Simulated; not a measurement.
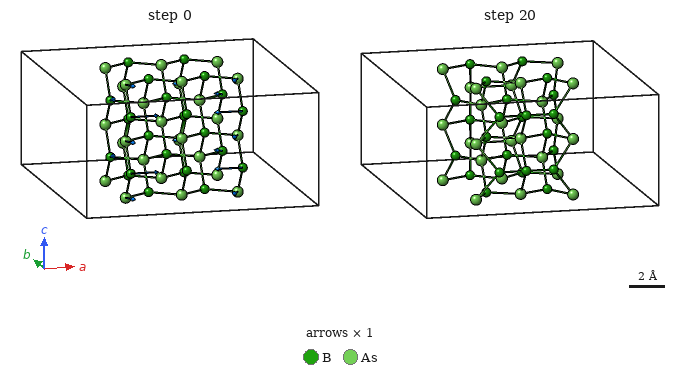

The structure of a wire of composition BAs before (left) and after (right) a relaxation, at one scale. The blue arrows give the displacements (the part carried along by the change of the cell is left out), at their true length.

The picture is a ball-and-stick view of the 2 repeat of the cell, with the vacuum cut short (origin shifted), seen slightly off an axis.

Case: wire along [1 1 0], 20 atoms a period.

Theory: DFT PBE, scalar-relativistic, plane waves, PAW. Set-up: plane-wave cutoff 420 eV; k-point mesh 1 × 1 × 10; occupations gaussian; smearing width 0.05 eV; collinear spin; cell relaxed at fixed a, b, alpha, beta, gamma; force threshold 0.02 eV/Å; at most 45 steps.

Q: Summarise the run.

A: The energy falls by 7.622 eV per cell of the calculation in 17 accepted moves (20 points after the start). Largest force component: 2 eV/Å at the start, 0.015 eV/Å at the end. The line search rejected the trial steps at points 13, 16 of the run, counted from 0. At 1 point the geometry stayed and the basis and grid were re-selected for the new cell (energy shift of 2.7 meV per cell of the calculation at most each time). The largest moves relative to the centre of the atoms, 1.75 Å, are those of B atoms. Largest moves by element: B 1.75 Å, As 0.82 Å. Along the periodic axis the drawn cell goes c 6.801 → 6.683 Å (−1.7 %). Some distances before and after: B–B 3.400 → 1.649 Å, As–B 3.987 → 2.735 Å, As–As 3.400 → 2.496 Å, As–As 3.400 → 3.085 Å. New bonds form, among them: As–As (3.40 → 2.50 Å), B–B (3.40 → 1.65 Å). Among the angles between lasting bonds that change: B–As–B 109.5° → 83.5°, B–As–B 109.5° → 90.3°, B–As–B 109.5° → 127.0°. The program noted that the starting moments weren't kept. The run may lie on a higher electronic state than the lowest, so the end point isn't shown to be the ground-state structure.

Cost: the PBE cell relaxation behind this (20 atoms in its input) took 30 min of wall time on 4 threads of Intel Xeon Platinum 8259CL (Skylake/Cascade Lake), with a peak memory of 3.8 GiB. Launch command: `dft run input.yaml --threads 4 --pin off --max-ram 11264MiB --backend cpu --events-out ev --progress --plain --runs-dir out`. The host was shared with other jobs. The program was a development build.
